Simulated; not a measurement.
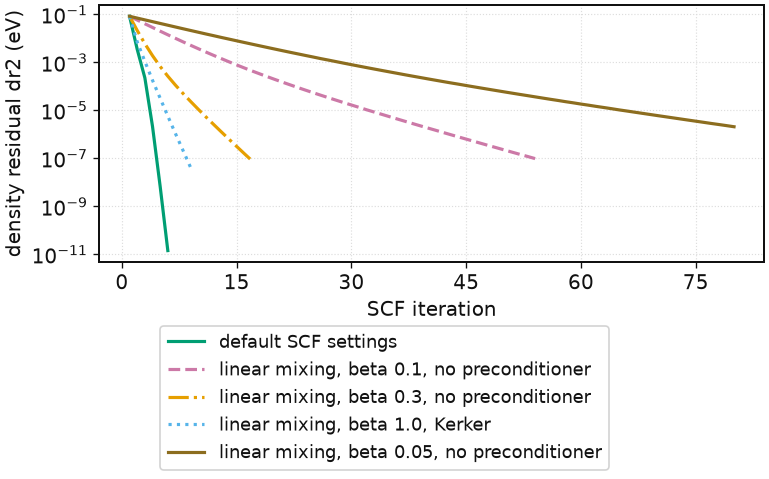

Convergence of one system under several settings.
System: Ac (Fm-3m, 1 atom in the cell).
Method: DFT, PBE, PAW, plane waves, scalar-relativistic; cutoff 420 eV, 9×9×9 k-mesh, Fermi–Dirac smearing of 0.05 eV.

How did each run end?

Answer. “default SCF settings” converged in 6 iterations. “linear mixing, beta 1.0, Kerker” converged in 9 iterations. “linear mixing, beta 0.3, no preconditioner” converged in 17 iterations. “linear mixing, beta 0.1, no preconditioner” converged in 54 iterations. “linear mixing, beta 0.05, no preconditioner” stopped unconverged after 80 (slow but unfinished convergence).

Which is quickest by iteration count?

Answer. “default SCF settings”, with 6 against 9 for the next.

The converged runs agree in energy within 1 meV per atom.

Cost: 5 timed runs behind this (1 unconverged or failed) lasted 1.6 to 5.5 s of wall time each (median 1.9 s), on 2 threads of Intel Xeon Platinum 8488C (Sapphire Rapids). The hosts were shared, so the times are rough. The program was a development build.
